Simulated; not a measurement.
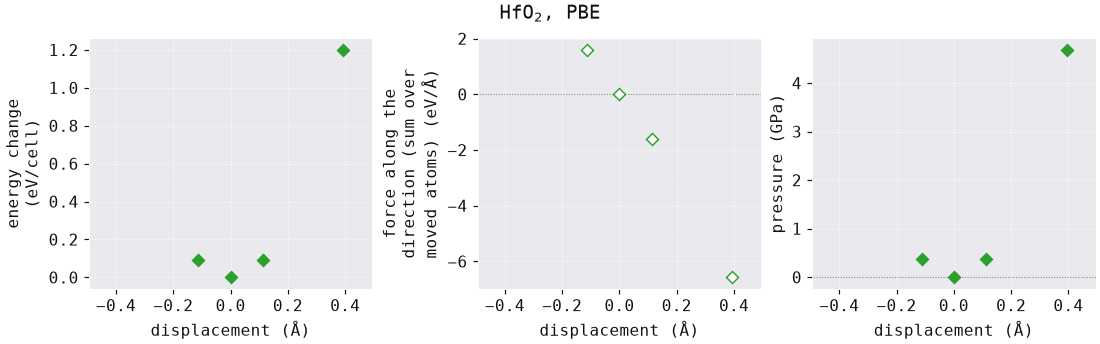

Plotted: energy change, force along the direction (sum over moved atoms) and pressure against displacement for HfO₂, space group Fm-3m (No. 225).

Starting cell:
```yaml
crystal:
  lattice:
    - [5.09761, 0.00000, 0.00000]
    - [0.00000, -5.09761, 0.00000]
    - [0.00000, 0.00000, -5.09761]
  atoms:
    - { symbol: Hf, position: [0.00000, 0.00000, 0.00000] }
    - { symbol: Hf, position: [0.50000, 0.50000, 0.00000] }
    - { symbol: Hf, position: [0.50000, 0.00000, 0.50000] }
    - { symbol: Hf, position: [0.00000, 0.50000, 0.50000] }
    - { symbol: O, position: [0.25000, 0.25000, 0.25000] }
    - { symbol: O, position: [0.75000, 0.75000, 0.25000] }
    - { symbol: O, position: [0.75000, 0.25000, 0.75000] }
    - { symbol: O, position: [0.25000, 0.75000, 0.75000] }
    - { symbol: O, position: [0.75000, 0.75000, 0.75000] }
    - { symbol: O, position: [0.25000, 0.25000, 0.75000] }
    - { symbol: O, position: [0.25000, 0.75000, 0.25000] }
    - { symbol: O, position: [0.75000, 0.25000, 0.25000] }
```

Calculation: one atom of a crystal moved along a line, all else fixed, by plane-wave density functional theory with PAW datasets, free energies less that of the undisturbed cell, pressure positive in compression; scalar-relativistic. Level: PBE, no spin polarisation.

```tsv
setting	value
wave cutoff	420 eV
k mesh	6×6×6
occupations	Gaussian
smearing width	0.05 eV
k shift	(0, 0, 0) (mesh steps)
start	relaxed
moved atom	1
direction	(1, 0, 0) (Cartesian unit vector)
```

The points at displacement −0.3375, −0.1125, 0.225 and 0.45 follow from computed ones by symmetry.

The points at displacement −0.4500 Å, −0.3375 Å, −0.2250 Å, 0.2250 Å, 0.3375 Å and 0.4500 Å are left out of the plot. What values does the calculation give there?

| displacement (Å) | energy change (eV/cell) | force along the direction (sum over moved atoms) (eV/Å) | pressure (GPa) |
| --- | --- | --- | --- |
| −0.4500 | 1.60 | 7.7 | 6.112 |
| −0.3375 | 0.86 | 5.5 | 3.443 |
| −0.2250 | 0.37 | 3.4 | 1.524 |
| 0.2250 | 0.37 | −3.4 | 1.524 |
| 0.3375 | 0.86 | −5.5 | 3.443 |
| 0.4500 | 1.60 | −7.7 | 6.112 |

Time and hardware: 6 of the runs behind this (PBE single point; inputs of 12 atoms) took 18 to 61 s of wall time each (median 41 s), on one thread of Intel Xeon Platinum 8259CL (Skylake/Cascade Lake). Launch command: `dft run input.yaml --threads 1 --pin off --max-ram 2560MiB --backend cpu --events-out ev --progress --plain --runs-dir out`. The hosts were shared, so the times are rough. The program was a development build.
